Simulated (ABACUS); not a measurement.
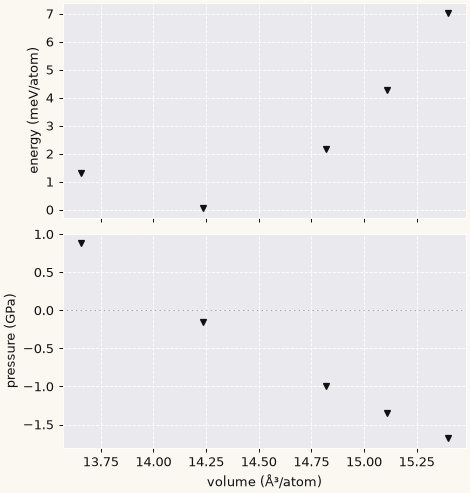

Plotted: energy and pressure against volume for NaH, space group Fm-3m (No. 225).

The given structure:
```cif
data_structure
_symmetry_space_group_name_H-M 'P 1'
_symmetry_Int_Tables_number 1
_cell_length_a 3.4507
_cell_length_b 3.4507
_cell_length_c 3.4507
_cell_angle_alpha 60.000
_cell_angle_beta 60.000
_cell_angle_gamma 60.000
_cell_volume 29.05
loop_
_atom_site_label
_atom_site_type_symbol
_atom_site_fract_x
_atom_site_fract_y
_atom_site_fract_z
_atom_site_occupancy
Na1 Na 0.00000 0.00000 0.00000 1
H1 H 0.50000 0.50000 0.50000 1
```

Calculation (ABACUS 3.10.1): DFT in plane waves or numerical atomic orbitals with pseudopotentials, no spin polarisation; energies at scaled volumes of the given cell, shape and fractions fixed, counted from the fit's minimum, third-order Birch-Murnaghan fit. Level: PBE.

```json
{"setting": "k mesh", "value": "9×9×9"}
{"setting": "occupations", "value": "Fermi–Dirac"}
{"setting": "smearing width", "value": "0.05 eV"}
{"setting": "potentials", "value": "PseudoDojo NC SR 0.4.1 PBE standard"}
{"setting": "wave cutoff", "value": "1361 eV"}
{"setting": "density cutoff", "value": "5442 eV"}
{"setting": "program settings", "value": "basis TZDP"}
```

The points at volume 13.95 Å³/atom and 14.53 Å³/atom are left out of the plot. What values does the calculation give there?

```json
{"volume (Å³/atom)": "13.95", "energy (meV/atom)": "0.20", "pressure (GPa)": "0.34"}
{"volume (Å³/atom)": "14.53", "energy (meV/atom)": "0.68", "pressure (GPa)": "-0.59"}
```

Caveats: home made orbitals.

Run times: 8 timed runs behind this (PBE equation of state; inputs of 2 atoms) needed 12 to 90 s of wall time each (median 13 s), on 4 MPI ranks of AMD EPYC 7B13 (Zen 3). Launch command: `OMP_NUM_THREADS=1 mpirun -np 4 abacus > log`. The hosts were shared with other jobs.
